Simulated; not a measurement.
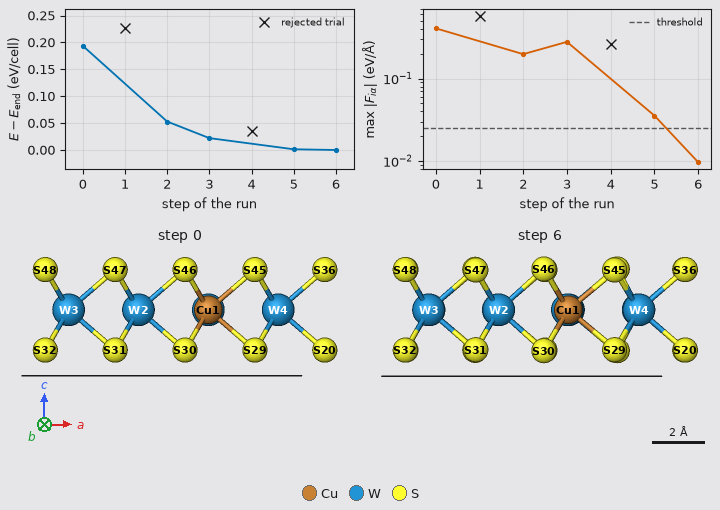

First and last geometry of a relaxation of a defect cell of composition CuW15S32, with the history of the run. A ball-and-stick model of the cell of the calculation, outlined in the plane, without the vacuum, seen along the b axis.

Case: Cu on a W site (c), charge +0, atoms relaxed at the host's cell.

Theory: DFT PBE+D3(BJ), scalar-relativistic, plane waves, PAW. (plane-wave cutoff 420 eV; k-point mesh 2 × 2 × 2; occupations gaussian; smearing width 0.01 eV; collinear spin; atoms relaxed in a fixed cell; force threshold 0.025 eV/Å; at most 45 steps)

### Read the history and describe the run.

It converged. After 4 accepted moves (6 points after the start) the energy has fallen by 0.194 eV per cell of the calculation. Largest force component: 0.41 eV/Å at the start, 0.0097 eV/Å at the end. The line search rejected the trial steps at points 1, 4 of the run, counted from 0. The largest moves, 0.094 Å, are those of S atoms. By element the largest moves are S 0.094 Å, W 0.040 Å. Cu stays in place. The lattice vectors keep their values. Among the contacts that change: Cu–S 2.411 → 2.496 Å, W–W 3.160 → 3.237 Å, W–W 3.160 → 3.107 Å, W–W 3.160 → 3.132 Å. Bond angles that change, for instance: S–W–S 81.6° → 84.2°, W–S–W 81.9° → 83.9°.

| step | E − E(0), meV/atom | largest force component, eV/Å | note |
| --- | --- | --- | --- |
| 0 | 0.00 | 0.4067 |  |
| 1 | 0.68 | 0.5729 | rejected |
| 2 | -2.93 | 0.1977 |  |
| 3 | -3.58 | 0.2788 |  |
| 4 | -3.30 | 0.2637 | rejected |
| 5 | -4.01 | 0.0356 |  |
| 6 | -4.04 | 0.0097 |  |
